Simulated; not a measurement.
BiPd

```
Bi Pd
1.0
     4.17692    0.00000    0.00000
    -2.08846    3.61732    0.00000
     0.00000    0.00000    5.63371
Bi Pd
2 2
Direct
  0.33333 0.66667 0.25000
  0.66667 0.33333 0.75000
  0.00000 0.00000 0.00000
  0.00000 0.00000 0.50000
```

Space group P6₃/mmc; changed on purpose from its base cell (volume × 0.94, shape and atoms relaxed); computed pressure about 7 GPa in this cell.

Computed with an electronic-structure code, DFT r2SCAN, scalar-relativistic, plane waves, PAW.

> What can the converged valence pseudo-density and electron localisation function tell about the bonding?

Bi–Pd (2.79 Å): ρ is about 0.34 e/Å³ halfway; the ELF is about 0.30 at the midpoint: no localised pair shows between them.
Pd–Pd (2.82 Å): ρ at the midpoint is about 0.27 e/Å³; the ELF is about 0.20 at the midpoint: no localised pair shows between them.

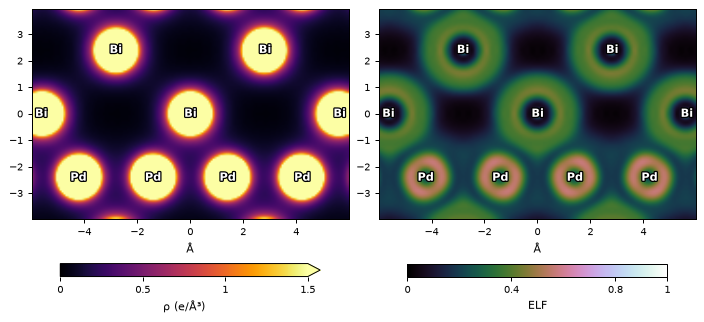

Computed valence pseudo-density and electron localisation function on the (110) plane of the conventional cell, in this order. 

The density is the valence pseudo-density of a PAW calculation; it isn't the true density close to the nuclei.

Run time: a run of the r2SCAN fixed-volume relaxation behind this (4 atoms in its input) took 1.9 min of wall time on one thread of Arm Neoverse V1, with a peak memory of 0.76 GiB. The command was `dft run input.yaml --threads 1 --pin off --max-ram 2560MiB --backend cpu --events-out ev --progress --plain --runs-dir out`. The host was shared, and the program was a development build.
